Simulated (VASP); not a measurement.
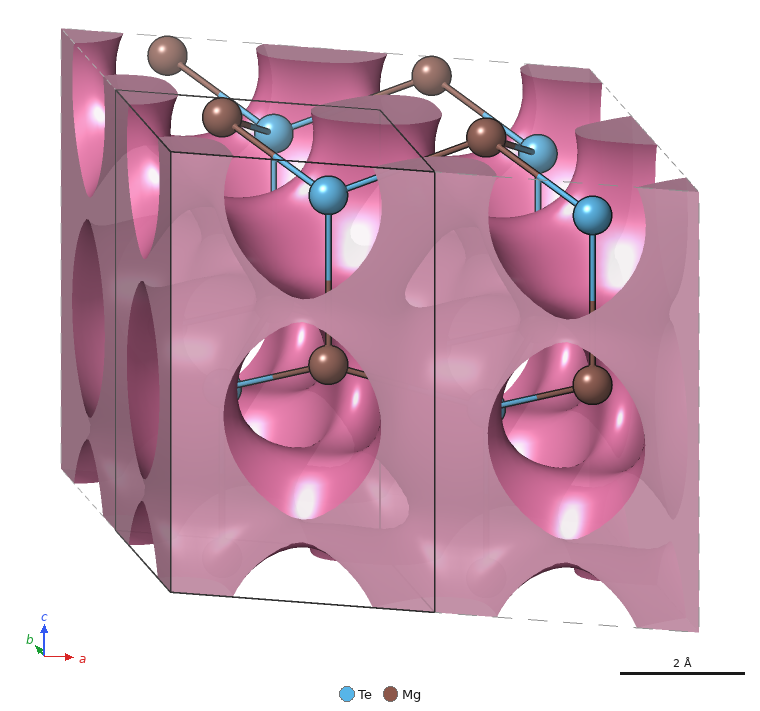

Crystal voids of MgTe in space group P6_3mc: the pink surface encloses the regions where the procrystal electron density, the sum of the densities of spherically averaged neutral Hartree-Fock atoms, is below 0.01 e/bohr³ (2×2×1 cells, view slightly off an axis). No self-consistent density enters. Pale faces close the region where the drawn box cuts it. From Rb on the atoms have core potentials, so only their outer electrons count. The usual level for crystal voids is 0.002 e/bohr³; this crystal has almost no region below it, so a higher level is used, which marks the interstitial space of lowest density.

Source of the atomic positions: an entry of the Crystallography Open Database, as set up for an electronic-structure calculation.

```
Te Mg
1.0
     4.52000    0.00000    0.00000
    -2.26000    3.91443    0.00000
     0.00000    0.00000    7.33000
Te Mg
2 2
Cartesian
  2.2600 1.3048 6.4870
  0.0000 2.6096 2.8220
  2.2600 1.3048 3.6650
  0.0000 2.6096 0.0000
```

> What share of the cell is void by this measure?

The voids take about 39 % of the cell (51 Å³ of 129.7 Å³) and are bounded by about 80 Å² of surface per cell.

> Are the voids connected in the whole crystal?

Where they connect, they form a three-dimensional network.

> How low does the density fall, and where?

To about 0.0021 e/bohr³ near 0.00, 0.00, 0.19 (fractional), 2.9 Å from the nearest nucleus.

> At what density do the voids first join through the crystal?

At about 0.0039 e/bohr³, as one-dimensional channels along [001].

Timing: the PBE single point behind this (4 atoms in its input) needed 42 s of wall time on one MPI rank of Intel Xeon Platinum 8488C (Sapphire Rapids). The command was `mpirun -np 1 vasp_std > vasp.out`. The host was shared, so the time is rough.
